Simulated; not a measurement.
## BC₃₀: nudged elastic band (part 3 of 3)

The same run, continued: BC₃₀ (defect cell, 31 atoms in the cell); DFT PBE+D3(BJ), scalar-relativistic, plane waves, PAW, no spin polarisation; cutoff 420 eV, 4×4×4 k-mesh, Gaussian smearing of 0.1 eV. The structure derives from a Materials Project entry. It belongs to a series of runs on one base structure; here: climbing-image band for the jump of B by 1.10 A.

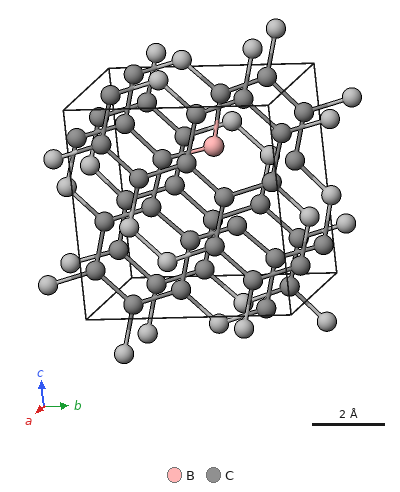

Fig. 1: The input geometry (ball-and-stick view of the cell of the calculation, seen slightly off an axis; neighbours outside the cell are drawn fainter).

**The last band as extended XYZ (Å, eV, eV/Å)**
```
31
Lattice="0.0000 0.0000 7.1349 -4.9295 4.2691 3.5674 -4.9295 -4.2691 3.5674" Properties=species:S:1:pos:R:3:forces:R:3 image=0 energy=-7681.85523
B    -6.1618   -0.5524    7.1349    0.0000  -0.0034   0.0000
C    -6.1618   -0.7189   10.7023    0.0000   0.0003   0.0000
C    -7.4154    1.4057    7.1349   -0.0038  -0.0072   0.0000
C    -7.3965    1.4062   10.7023   -0.0011   0.0009   0.0000
C    -3.6887   -0.7270    3.5674    0.0038  -0.0040   0.0000
C    -3.6608   -0.7273    7.1349   -0.0118   0.0044   0.0000
C    -4.9272    1.4062    3.5674    0.0011   0.0009   0.0000
C    -4.9083    1.4057    7.1349    0.0037  -0.0073   0.0000
C    -1.2324   -0.7024    3.5674    0.0000  -0.0008   0.0000
C    -1.2324   -0.7167    7.1349    0.0000   0.0063   0.0000
C    -2.4629    1.4508    3.5674    0.0045   0.0071   0.0000
C    -2.4659    1.4236    7.1349   -0.0035  -0.0081   0.0000
C    -8.6629   -0.7273    7.1349    0.0118   0.0044   0.0000
C    -8.6350   -0.7270   10.7023   -0.0038  -0.0040   0.0000
C    -4.9283   -2.8454   10.7023    0.0035  -0.0081   0.0000
C    -4.9313   -2.8182    7.1349   -0.0045   0.0071   0.0000
C    -4.9016   -1.3840    7.1349    0.0015   0.0072   0.0000
C    -4.9236   -1.4270    3.5674    0.0009   0.0007   0.0000
C    -6.1618    0.6964   10.7023    0.0000  -0.0015   0.0000
C    -2.4430   -1.4636    3.5674   -0.0031  -0.0021   0.0000
C    -2.4534   -1.4349    7.1349    0.0018  -0.0003   0.0000
C    -3.6869    0.7080    3.5674    0.0013   0.0022   0.0000
C    -3.7003    0.6998    7.1349   -0.0074   0.0001   0.0000
C    -4.9512    2.8055    7.1349    0.0032  -0.0022   0.0000
C    -4.9408    2.8342    3.5674   -0.0018  -0.0003   0.0000
C    -1.2324    0.7185    3.5674    0.0000   0.0069   0.0000
C    -1.2324    0.7032    7.1349    0.0000  -0.0096   0.0000
C    -7.4221   -1.3840    7.1349   -0.0015   0.0072   0.0000
C    -7.4001   -1.4270   10.7023   -0.0009   0.0007   0.0000
C    -8.6234    0.6998    7.1349    0.0073   0.0000   0.0000
C    -8.6367    0.7080   10.7023   -0.0013   0.0022   0.0000
31
Lattice="0.0000 0.0000 7.1349 -4.9295 4.2691 3.5674 -4.9295 -4.2691 3.5674" Properties=species:S:1:pos:R:3:forces:R:3 image=1 energy=-7681.75912
B    -6.1618   -0.3791    7.1349    0.0000  -0.7787   0.0000
C    -6.1618   -0.7169   10.7023    0.0000   0.0135   0.0000
C    -7.4111    1.3768    7.1349   -0.0667   0.1668   0.0000
C    -7.4009    1.4048   10.7023    0.0113   0.0225   0.0000
C    -3.6788   -0.7275    3.5674   -0.0332   0.0314   0.0000
C    -3.6632   -0.7240    7.1349    0.0104   0.0100   0.0000
C    -4.9228    1.4048    3.5674   -0.0112   0.0225   0.0000
C    -4.9126    1.3768    7.1349    0.0666   0.1668   0.0000
C    -1.2324   -0.7097    3.5674    0.0000   0.0551   0.0000
C    -1.2324   -0.7184    7.1349    0.0000   0.0279   0.0000
C    -2.4497    1.4782    3.5674   -0.0362  -0.0494   0.0000
C    -2.4634    1.4261    7.1349   -0.0105   0.0173   0.0000
C    -8.6605   -0.7240    7.1349   -0.0104   0.0100   0.0000
C    -8.6449   -0.7275   10.7023    0.0332   0.0314   0.0000
C    -4.9308   -2.8430   10.7023    0.0105   0.0173   0.0000
C    -4.9445   -2.7909    7.1349    0.0362  -0.0494   0.0000
C    -4.9254   -1.3448    7.1349    0.0463  -0.0682   0.0000
C    -4.9204   -1.4230    3.5674   -0.0111   0.0159   0.0000
C    -6.1618    0.6966   10.7023    0.0000   0.0124   0.0000
C    -2.4388   -1.4810    3.5674   -0.0274   0.0965   0.0000
C    -2.4570   -1.4377    7.1349    0.0104   0.0138   0.0000
C    -3.6748    0.7171    3.5674   -0.0228   0.0136   0.0000
C    -3.6875    0.6989    7.1349   -0.0369   0.0282   0.0000
C    -4.9554    2.7880    7.1349    0.0274   0.0965   0.0000
C    -4.9372    2.8314    3.5674   -0.0104   0.0138   0.0000
C    -1.2324    0.7226    3.5674    0.0000   0.0518   0.0000
C    -1.2324    0.7026    7.1349    0.0000   0.0211   0.0000
C    -7.3983   -1.3448    7.1349   -0.0463  -0.0682   0.0000
C    -7.4033   -1.4230   10.7023    0.0110   0.0159   0.0000
C    -8.6362    0.6989    7.1349    0.0369   0.0282   0.0000
C    -8.6489    0.7171   10.7023    0.0228   0.0136   0.0000
31
Lattice="0.0000 0.0000 7.1349 -4.9295 4.2691 3.5674 -4.9295 -4.2691 3.5674" Properties=species:S:1:pos:R:3:forces:R:3 image=2 energy=-7681.58738
B    -6.1619   -0.1942    7.1349    0.0001  -0.7576   0.0000
C    -6.1618   -0.7122   10.7023    0.0000   0.0123   0.0000
C    -7.3935    1.3467    7.1349   -0.0305   0.1207   0.0000
C    -7.4036    1.4074   10.7023    0.0065   0.0116   0.0000
C    -3.6716   -0.7284    3.5674   -0.0193   0.0149   0.0000
C    -3.6668   -0.7163    7.1349    0.0158   0.0092   0.0000
C    -4.9201    1.4074    3.5674   -0.0065   0.0116   0.0000
C    -4.9302    1.3467    7.1349    0.0305   0.1206   0.0000
C    -1.2324   -0.7157    3.5674    0.0000   0.0299   0.0000
C    -1.2324   -0.7149    7.1349    0.0000   0.0198   0.0000
C    -2.4402    1.4941    3.5674   -0.0213  -0.0084   0.0000
C    -2.4639    1.4295    7.1349   -0.0243   0.0218   0.0000
C    -8.6569   -0.7163    7.1349   -0.0158   0.0092   0.0000
C    -8.6521   -0.7284   10.7023    0.0194   0.0149   0.0000
C    -4.9304   -2.8396   10.7023    0.0244   0.0218   0.0000
C    -4.9540   -2.7749    7.1349    0.0213  -0.0084   0.0000
C    -4.9400   -1.3234    7.1349   -0.0131   0.0286   0.0000
C    -4.9186   -1.4179    3.5674   -0.0040   0.0130   0.0000
C    -6.1618    0.7005   10.7023    0.0000  -0.0002   0.0000
C    -2.4345   -1.4941    3.5674   -0.0077   0.0629   0.0000
C    -2.4602   -1.4363    7.1349   -0.0008  -0.0010   0.0000
C    -3.6689    0.7233    3.5674   -0.0009   0.0274   0.0000
C    -3.6799    0.7010    7.1349   -0.0332   0.0037   0.0000
C    -4.9597    2.7749    7.1349    0.0077   0.0628   0.0000
C    -4.9340    2.8328    3.5674    0.0008  -0.0010   0.0000
C    -1.2324    0.7230    3.5674    0.0000   0.0777   0.0000
C    -1.2324    0.7053    7.1349    0.0000   0.0095   0.0000
C    -7.3837   -1.3234    7.1349    0.0130   0.0285   0.0000
C    -7.4050   -1.4179   10.7023    0.0040   0.0130   0.0000
C    -8.6438    0.7010    7.1349    0.0330   0.0036   0.0000
C    -8.6548    0.7233   10.7023    0.0009   0.0274   0.0000
31
Lattice="0.0000 0.0000 7.1349 -4.9295 4.2691 3.5674 -4.9295 -4.2691 3.5674" Properties=species:S:1:pos:R:3:forces:R:3 image=3 energy=-7681.49780
B    -6.1618    0.0000    7.1349   -0.0003   0.0000   0.0000
C    -6.1618   -0.7062   10.7023    0.0000   0.0091   0.0000
C    -7.3823    1.3259    7.1349    0.0145   0.0112   0.0000
C    -7.4051    1.4122   10.7023    0.0015  -0.0037   0.0000
C    -3.6679   -0.7272    3.5674   -0.0022  -0.0137   0.0000
C    -3.6722   -0.7071    7.1349   -0.0031   0.0114   0.0000
C    -4.9186    1.4122    3.5674   -0.0015  -0.0037   0.0000
C    -4.9414    1.3259    7.1349   -0.0146   0.0113   0.0000
C    -1.2324   -0.7206    3.5674    0.0000  -0.0366   0.0000
C    -1.2324   -0.7099    7.1349    0.0000   0.0066   0.0000
C    -2.4343    1.4991    3.5674   -0.0029  -0.0165   0.0000
C    -2.4628    1.4332    7.1349   -0.0192   0.0159   0.0000
C    -8.6515   -0.7071    7.1349    0.0034   0.0114   0.0000
C    -8.6558   -0.7272   10.7023    0.0022  -0.0137   0.0000
C    -4.9314   -2.8359   10.7023    0.0192   0.0159   0.0000
C    -4.9599   -2.7699    7.1349    0.0030  -0.0166   0.0000
C    -4.9414   -1.3259    7.1349   -0.0146  -0.0113   0.0000
C    -4.9186   -1.4122    3.5674   -0.0015   0.0037   0.0000
C    -6.1618    0.7062   10.7023    0.0000  -0.0091   0.0000
C    -2.4343   -1.4991    3.5674   -0.0029   0.0165   0.0000
C    -2.4628   -1.4332    7.1349   -0.0192  -0.0159   0.0000
C    -3.6679    0.7272    3.5674   -0.0022   0.0137   0.0000
C    -3.6722    0.7071    7.1349   -0.0031  -0.0114   0.0000
C    -4.9599    2.7699    7.1349    0.0030   0.0166   0.0000
C    -4.9314    2.8359    3.5674    0.0192  -0.0159   0.0000
C    -1.2324    0.7206    3.5674    0.0000   0.0366   0.0000
C    -1.2324    0.7099    7.1349    0.0000  -0.0066   0.0000
C    -7.3823   -1.3259    7.1349    0.0145  -0.0112   0.0000
C    -7.4051   -1.4122   10.7023    0.0015   0.0037   0.0000
C    -8.6515    0.7071    7.1349    0.0034  -0.0114   0.0000
C    -8.6558    0.7272   10.7023    0.0022   0.0137   0.0000
31
Lattice="0.0000 0.0000 7.1349 -4.9295 4.2691 3.5674 -4.9295 -4.2691 3.5674" Properties=species:S:1:pos:R:3:forces:R:3 image=4 energy=-7681.58738
B    -6.1619    0.1942    7.1349    0.0001   0.7576   0.0000
C    -6.1618   -0.7005   10.7023    0.0000   0.0002   0.0000
C    -7.3837    1.3234    7.1349    0.0130  -0.0285   0.0000
C    -7.4050    1.4179   10.7023    0.0040  -0.0130   0.0000
C    -3.6689   -0.7233    3.5674   -0.0009  -0.0274   0.0000
C    -3.6799   -0.7010    7.1349   -0.0332  -0.0037   0.0000
C    -4.9186    1.4179    3.5674   -0.0040  -0.0130   0.0000
C    -4.9400    1.3234    7.1349   -0.0131  -0.0286   0.0000
C    -1.2324   -0.7230    3.5674    0.0000  -0.0777   0.0000
C    -1.2324   -0.7053    7.1349    0.0000  -0.0095   0.0000
C    -2.4345    1.4941    3.5674   -0.0077  -0.0629   0.0000
C    -2.4602    1.4363    7.1349   -0.0008   0.0010   0.0000
C    -8.6438   -0.7010    7.1349    0.0330  -0.0036   0.0000
C    -8.6548   -0.7233   10.7023    0.0009  -0.0274   0.0000
C    -4.9340   -2.8328   10.7023    0.0008   0.0010   0.0000
C    -4.9597   -2.7749    7.1349    0.0077  -0.0628   0.0000
C    -4.9302   -1.3467    7.1349    0.0305  -0.1207   0.0000
C    -4.9201   -1.4074    3.5674   -0.0065  -0.0116   0.0000
C    -6.1618    0.7122   10.7023    0.0000  -0.0123   0.0000
C    -2.4402   -1.4941    3.5674   -0.0213   0.0084   0.0000
C    -2.4639   -1.4295    7.1349   -0.0243  -0.0218   0.0000
C    -3.6716    0.7284    3.5674   -0.0193  -0.0149   0.0000
C    -3.6668    0.7163    7.1349    0.0158  -0.0092   0.0000
C    -4.9540    2.7749    7.1349    0.0213   0.0084   0.0000
C    -4.9304    2.8396    3.5674    0.0244  -0.0218   0.0000
C    -1.2324    0.7157    3.5674    0.0000  -0.0299   0.0000
C    -1.2324    0.7149    7.1349    0.0000  -0.0198   0.0000
C    -7.3935   -1.3467    7.1349   -0.0305  -0.1207   0.0000
C    -7.4036   -1.4074   10.7023    0.0065  -0.0116   0.0000
C    -8.6569    0.7163    7.1349   -0.0158  -0.0092   0.0000
C    -8.6521    0.7284   10.7023    0.0194  -0.0149   0.0000
31
Lattice="0.0000 0.0000 7.1349 -4.9295 4.2691 3.5674 -4.9295 -4.2691 3.5674" Properties=species:S:1:pos:R:3:forces:R:3 image=5 energy=-7681.75911
B    -6.1618    0.3791    7.1349    0.0000   0.7787   0.0000
C    -6.1618   -0.6966   10.7023    0.0000  -0.0124   0.0000
C    -7.3983    1.3448    7.1349   -0.0463   0.0682   0.0000
C    -7.4033    1.4230   10.7023    0.0110  -0.0159   0.0000
C    -3.6748   -0.7171    3.5674   -0.0228  -0.0136   0.0000
C    -3.6875   -0.6989    7.1349   -0.0369  -0.0282   0.0000
C    -4.9204    1.4230    3.5674   -0.0110  -0.0159   0.0000
C    -4.9254    1.3448    7.1349    0.0463   0.0682   0.0000
C    -1.2324   -0.7226    3.5674    0.0000  -0.0518   0.0000
C    -1.2324   -0.7026    7.1349    0.0000  -0.0211   0.0000
C    -2.4388    1.4810    3.5674   -0.0274  -0.0965   0.0000
C    -2.4570    1.4377    7.1349    0.0104  -0.0138   0.0000
C    -8.6362   -0.6989    7.1349    0.0369  -0.0282   0.0000
C    -8.6489   -0.7171   10.7023    0.0228  -0.0136   0.0000
C    -4.9372   -2.8314   10.7023   -0.0104  -0.0138   0.0000
C    -4.9554   -2.7880    7.1349    0.0274  -0.0965   0.0000
C    -4.9126   -1.3768    7.1349    0.0667  -0.1668   0.0000
C    -4.9228   -1.4048    3.5674   -0.0112  -0.0225   0.0000
C    -6.1618    0.7169   10.7023    0.0000  -0.0135   0.0000
C    -2.4497   -1.4782    3.5674   -0.0362   0.0494   0.0000
C    -2.4634   -1.4261    7.1349   -0.0105  -0.0173   0.0000
C    -3.6788    0.7275    3.5674   -0.0332  -0.0314   0.0000
C    -3.6632    0.7240    7.1349    0.0104  -0.0100   0.0000
C    -4.9445    2.7909    7.1349    0.0362   0.0494   0.0000
C    -4.9308    2.8430    3.5674    0.0105  -0.0173   0.0000
C    -1.2324    0.7097    3.5674    0.0000  -0.0551   0.0000
C    -1.2324    0.7184    7.1349    0.0000  -0.0279   0.0000
C    -7.4111   -1.3768    7.1349   -0.0667  -0.1668   0.0000
C    -7.4009   -1.4048   10.7023    0.0113  -0.0225   0.0000
C    -8.6605    0.7240    7.1349   -0.0104  -0.0100   0.0000
C    -8.6449    0.7275   10.7023    0.0332  -0.0314   0.0000
31
Lattice="0.0000 0.0000 7.1349 -4.9295 4.2691 3.5674 -4.9295 -4.2691 3.5674" Properties=species:S:1:pos:R:3:forces:R:3 image=6 energy=-7681.85523
B    -6.1618    0.5524    7.1349    0.0000   0.0034   0.0000
C    -6.1618   -0.6964   10.7023    0.0000   0.0015   0.0000
C    -7.4221    1.3840    7.1349   -0.0015  -0.0072   0.0000
C    -7.4001    1.4270   10.7023   -0.0009  -0.0007   0.0000
C    -3.6869   -0.7080    3.5674    0.0013  -0.0022   0.0000
C    -3.7003   -0.6998    7.1349   -0.0074  -0.0001   0.0000
C    -4.9236    1.4270    3.5674    0.0009  -0.0007   0.0000
C    -4.9016    1.3840    7.1349    0.0015  -0.0072   0.0000
C    -1.2324   -0.7185    3.5674    0.0000  -0.0069   0.0000
C    -1.2324   -0.7032    7.1349    0.0000   0.0096   0.0000
C    -2.4430    1.4636    3.5674   -0.0031   0.0021   0.0000
C    -2.4534    1.4349    7.1349    0.0018   0.0003   0.0000
C    -8.6234   -0.6998    7.1349    0.0073   0.0000   0.0000
C    -8.6367   -0.7080   10.7023   -0.0013  -0.0022   0.0000
C    -4.9408   -2.8342   10.7023   -0.0018   0.0003   0.0000
C    -4.9512   -2.8055    7.1349    0.0031   0.0022   0.0000
C    -4.9083   -1.4057    7.1349    0.0037   0.0073   0.0000
C    -4.9272   -1.4062    3.5674    0.0011  -0.0009   0.0000
C    -6.1618    0.7189   10.7023    0.0000  -0.0003   0.0000
C    -2.4629   -1.4508    3.5674    0.0045  -0.0071   0.0000
C    -2.4659   -1.4236    7.1349   -0.0035   0.0081   0.0000
C    -3.6887    0.7270    3.5674    0.0038   0.0040   0.0000
C    -3.6608    0.7273    7.1349   -0.0118  -0.0044   0.0000
C    -4.9313    2.8182    7.1349   -0.0045  -0.0071   0.0000
C    -4.9283    2.8454    3.5674    0.0035   0.0081   0.0000
C    -1.2324    0.7024    3.5674    0.0000   0.0008   0.0000
C    -1.2324    0.7167    7.1349    0.0000  -0.0063   0.0000
C    -7.4154   -1.4057    7.1349   -0.0038   0.0072   0.0000
C    -7.3965   -1.4062   10.7023   -0.0011  -0.0009   0.0000
C    -8.6629    0.7273    7.1349    0.0118  -0.0044   0.0000
C    -8.6350    0.7270   10.7023   -0.0038   0.0040   0.0000
```

A run of the PBE+D3(BJ) path search behind this (31 atoms in its input) took 17 min of wall time on 4 threads of Arm Neoverse V1, with a peak memory of 4 GiB. The command was `dft run input.yaml --threads 4 --pin off --max-ram 8192MiB --backend cpu --events-out ev --progress --plain --runs-dir out`. The host was shared, and the program was a development build.
